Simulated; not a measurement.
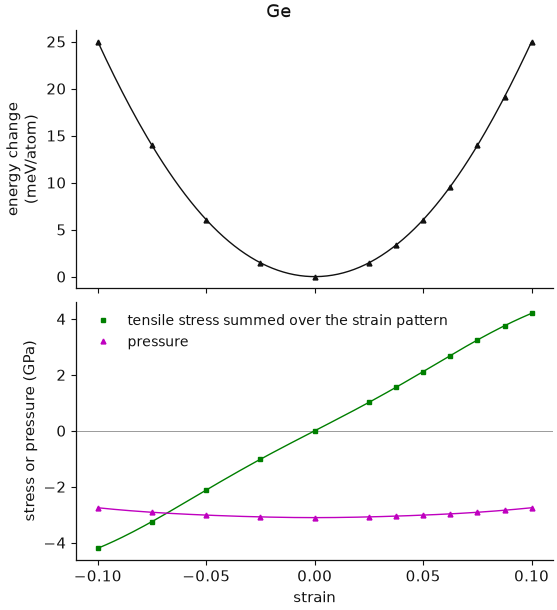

The plot gives the computed energy change, tensile stress summed over the strain pattern and pressure against strain for Ge, space group Cmmm (No. 65).

Starting cell:
```yaml
crystal:
  lattice:
    - [1.39715, -2.60052, 0.00000]
    - [1.39715, 2.60052, 0.00000]
    - [0.00000, 0.00000, 2.69823]
  atoms:
    - { symbol: Ge, position: [0.50000, 0.50000, 0.00000] }
```

How it was computed, with an electronic-structure code: homogeneous strain of a crystal along one Voigt pattern with engineering shear, fractional coordinates fixed, by plane-wave density functional theory with PAW datasets, free energies less that of the undisturbed cell, pressure positive in compression; scalar-relativistic. Level: r2SCAN, no spin polarisation.

- wave cutoff: 500 eV
- k mesh: 20×20×18
- occupations: Gaussian
- smearing width: 0.15 eV
- k shift: (0, 0, 0) (mesh steps)
- start: as given
- strain pattern: (0, 0, 0, 1, 0, 0) (xx yy zz yz xz xy with engineering shear)

The points at strain −0.075, −0.025, 0.05 and 0.1 follow from computed ones by symmetry.

Q: Does the undistorted structure sit at the bottom of the curve?

A: Yes: the energy rises on both sides of the starting structure, which is therefore a minimum along this path.

Q: What does the tensile stress summed over the strain pattern do across the range?

A: It rises from −4.200 GPa at strain −0.1000 to 4.200 GPa at 0.1000, and changes sign near 0.000.

Q: Read off the course of the pressure.

A: It goes from −2.752 GPa at strain −0.1000 to −2.752 GPa at 0.1000, not monotonically, with a low of −3.105 GPa at 0.0000.

Caveats: reference crystal is not relaxed.

Time and hardware: 7 of the runs behind this (r2SCAN single point) took 45 to 52 s of wall time each (median 49 s), on one thread of Intel Xeon Platinum 8259CL (Skylake/Cascade Lake). Launch command: `dft run input.yaml --threads 1 --pin off --max-ram 2560MiB --backend cpu --events-out ev --progress --plain --runs-dir out`. The hosts were shared with other jobs. The program was a development build.
